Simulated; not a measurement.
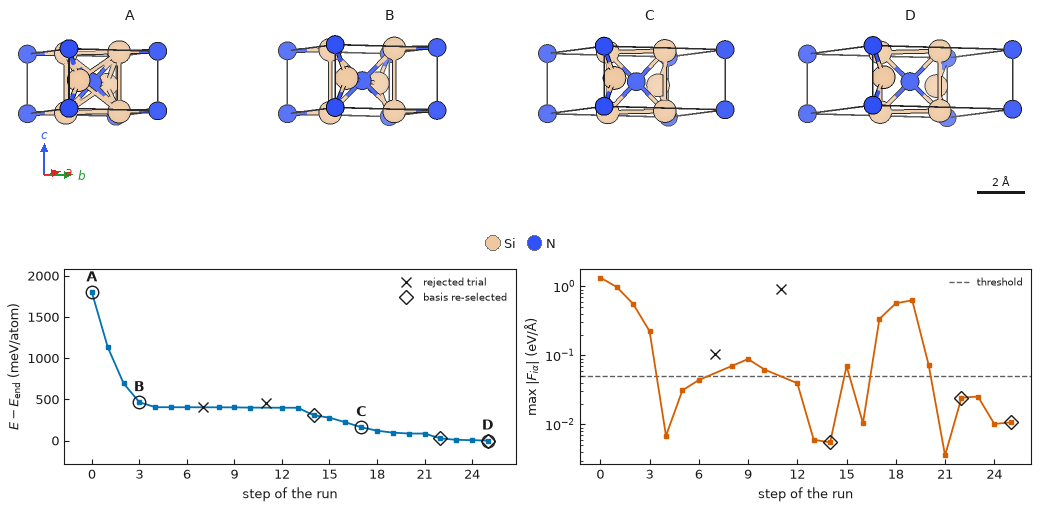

Frames of a relaxation of solid Si$_{2}$N (a generated structure, set up in P4_2/mnm) (coarse preliminary run), marked on the history of the run. The picture is a ball-and-stick view of the cell of the calculation, seen from a free direction.

Case: Hf → Si on all its sites, cell and atoms relaxed.

Theory: DFT PBE, scalar-relativistic, plane waves, PAW.

Input
```yaml
crystal:
  lattice:
    - [4.2149001088, 0.0, 0.0]
    - [0.0, 4.2149001088, 0.0]
    - [0.0, 0.0, 2.5690295974]
  atoms:
    - { symbol: Si, position: [0.2953028374, 0.2953028374, 0.0] }
    - { symbol: Si, position: [0.7046971626, 0.7046971626, 0.0] }
    - { symbol: Si, position: [0.7953028374, 0.2046971626, 0.5] }
    - { symbol: Si, position: [0.2046971626, 0.7953028374, 0.5] }
    - { symbol: "N", position: [0.0, 0.0, 0.0] }
    - { symbol: "N", position: [0.5, 0.5, 0.5] }
basis:
  ecutwfc: 420
kpoints:
  mp_grid: { grid: [6, 6, 8] }
hamiltonian:
  xc: pbe
scf:
  occupations: { method: gaussian, width: 0.1 }
output:
  forces: true
  stress: true
  eigenvalues: true
relax:
  adjacent_minimum: "off"
  f_tol: 0.05
  max_steps: 60
  cell: { stress_tol: 0.5 }
```

Launched with:
```bash
dft run input.yaml --threads 1 --pin off --max-ram 2560MiB --backend cpu --events-out ev --progress --plain --runs-dir out
```

> What happens along the run?

After 20 accepted moves (25 points after the start) the energy has fallen by 1798 meV per atom. Largest force component: 1.3 eV/Å at the start, 0.011 eV/Å at the end. Pressure: 137.16 GPa at the start and 0.32 GPa at the end. The line search rejected the trial steps at points 7, 11 of the run, counted from 0. At 3 points the geometry stayed and the basis and grid were re-selected for the new cell (energy shift of 90.8 meV per atom at most each time). The largest moves relative to the cell, 0.56 Å, are those of Si1, Si2, Si3 and Si4. Si3 goes along [1 −1 0]. N stays in place. The volume changes by +148.3 %, with a = b 4.215 → 6.637 Å (+57.5 %), c 2.569 → 2.572 Å (+0.1 %). Near-neighbour distances that change, for instance: Si1–Si2 3.029 → 5.090 Å, Si1–N5 1.760 → 3.331 Å, Si1–Si3 2.497 → 3.822 Å, Si1–Si2 (another image) 2.440 → 2.723 Å. Near contacts open: Si1–N5 (1.76 → 3.33 Å), Si1–Si3 (2.50 → 3.82 Å), Si1–Si4 (2.50 → 3.82 Å), Si2–N5 (1.76 → 3.33 Å). Among the angles between lasting bonds that change: Si1–N6–Si1 92.9° → 86.7°, Si1–N6–Si2 87.1° → 93.3°, N6–Si2–N6 92.9° → 86.7°. The space group stays P4_2/mnm (No. 136). Energy changes below include the shifts from bases selected anew. From step 0 to 3: Si atoms move most (0.06 Å), volume +39.2 %, energy −1332 meV per atom. From step 3 to 17: Si atoms move most (0.43 Å), volume +34.9 %, energy −304 meV per atom. From step 17 to 25: Si atoms move most (0.15 Å), volume +32.2 %, energy −162 meV per atom.

Time and hardware: the PBE cell relaxation behind this (6 atoms in its input) took 78 s (wall time) on one thread of Intel Xeon Platinum 8488C (Sapphire Rapids), with a peak memory of 0.45 GiB. The host was shared with other jobs. The program was a development build.
